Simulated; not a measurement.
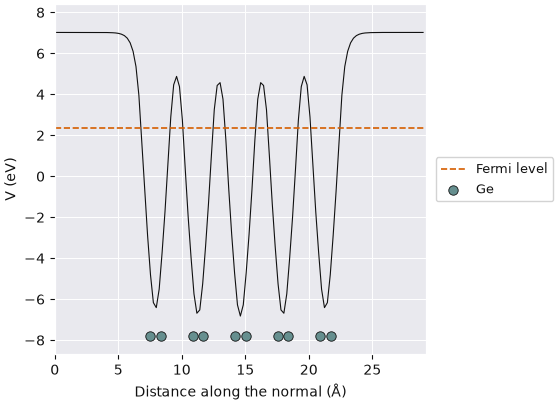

Plane-averaged electrostatic potential energy of an electron across the slab; circles at the bottom mark the heights of the atoms.

System: a (001) slab cut from Ge (P6_3/mmc), 10 atoms in the cell.

```xyz
10
Lattice="4.0582 0.0000 0.0000 -2.0291 3.5145 0.0000 0.0000 0.0000 29.2255" Properties=species:S:1:pos:R:3 pbc="T T T"
Ge    2.0291    1.1715    7.5000
Ge    0.0000    2.3430    8.3405
Ge    0.0000    2.3430   10.8463
Ge    2.0291    1.1715   11.6867
Ge    2.0291    1.1715   14.1925
Ge    0.0000    2.3430   15.0330
Ge    0.0000    2.3430   17.5388
Ge    2.0291    1.1715   18.3793
Ge    2.0291    1.1715   20.8851
Ge    0.0000    2.3430   21.7255
```

Computed with an electronic-structure code: DFT PBE, scalar-relativistic, plane waves, PAW, no spin polarisation, 9×9×1 k mesh, Gaussian smearing of 0.1 eV.

> Read off the work function of each face.

The work function is 4.68 eV, the same on both faces. The two vacuum levels agree, so the slab has no net dipole along its normal.

> How thick are slab and vacuum?

The outermost atoms are 14.2 Å apart, which leaves 15.0 Å of vacuum in a cell 29.2 Å high.

The PBE single point behind this (10 atoms in its input) took 1.7 min of wall time on one thread of Arm Neoverse V1, with a peak memory of 1.1 GiB. The command was `dft run input.yaml --threads 1 --pin off --max-ram 2560MiB --backend cpu --events-out ev --progress --plain --runs-dir out`. The host was shared with other jobs. The program was a development build.
